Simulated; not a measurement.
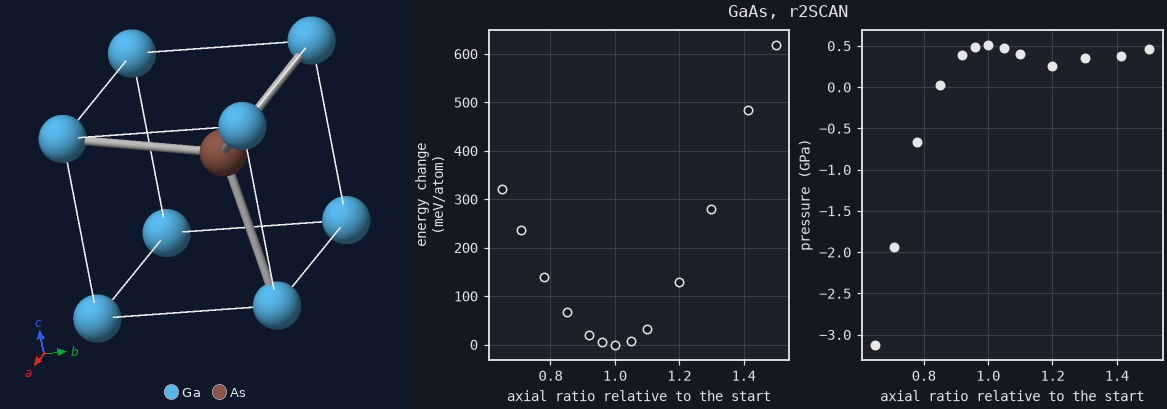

Plotted: energy change and pressure against relative axial ratio for GaAs, space group F-43m (No. 216). The cell is drawn beside the plot.

Starting cell:
```yaml
crystal:
  lattice:
    - [0.00000, 2.82685, 2.82685]
    - [2.82685, 0.00000, 2.82685]
    - [2.82685, 2.82685, 0.00000]
  atoms:
    - { symbol: Ga, position: [0.00000, 0.00000, 0.00000] }
    - { symbol: As, position: [0.75000, 0.75000, 0.75000] }
```

Computed with an electronic-structure code: deformation of a crystal at fixed volume, lengths along the axis scaled against those across it, fractional coordinates fixed, by plane-wave density functional theory with PAW datasets, free energies less that of the undisturbed cell, pressure positive in compression; scalar-relativistic. Level: r2SCAN, no spin polarisation.

- wave cutoff: 500 eV
- k mesh: 10×10×10
- occupations: Gaussian
- smearing width: 0.05 eV
- k shift: (0, 0, 0) (mesh steps)
- start: as given
- path: tetragonal
- axis direction: (0, 0, 1) (Cartesian unit vector)

**Where is the energy change lowest, and are there other minima?**

The lowest computed point is at relative axial ratio 1.000 (0 meV/atom), in a single well.

**Read off the course of the pressure.**

It goes from −3.120 GPa at relative axial ratio 0.650 to 0.465 GPa at 1.500, not monotonically, with a high of 0.509 GPa at 1.000, and changes sign near 0.85.

Caveats: gap closes along the scan on a mesh chosen for the insulator; reference crystal is not relaxed.

The computed values:

```
axial ratio relative to the start  energy change (meV/atom)  pressure (GPa)
                            0.650                       321          -3.120
                            0.707                       237          -1.937
                            0.780                       140          -0.667
                            0.850                        67           0.031
                            0.920                        20           0.392
                            0.960                         5           0.483
                            1.000                         0           0.509
                            1.050                         8           0.478
                            1.100                        32           0.404
                            1.200                       129           0.251
                            1.300                       280           0.349
                            1.414                       484           0.376
                            1.500                       618           0.465
```

Timing: 13 of the runs behind this (r2SCAN single point; inputs of 2 atoms) took 5.8 to 18 s of wall time each (median 14 s), on one thread of Intel Xeon at 2.7 GHz. Launch command: `dft run input.yaml --threads 1 --pin off --max-ram 2560MiB --backend cpu --events-out ev --progress --plain --runs-dir out`. The hosts were shared, so the times are rough. The program was a development build.
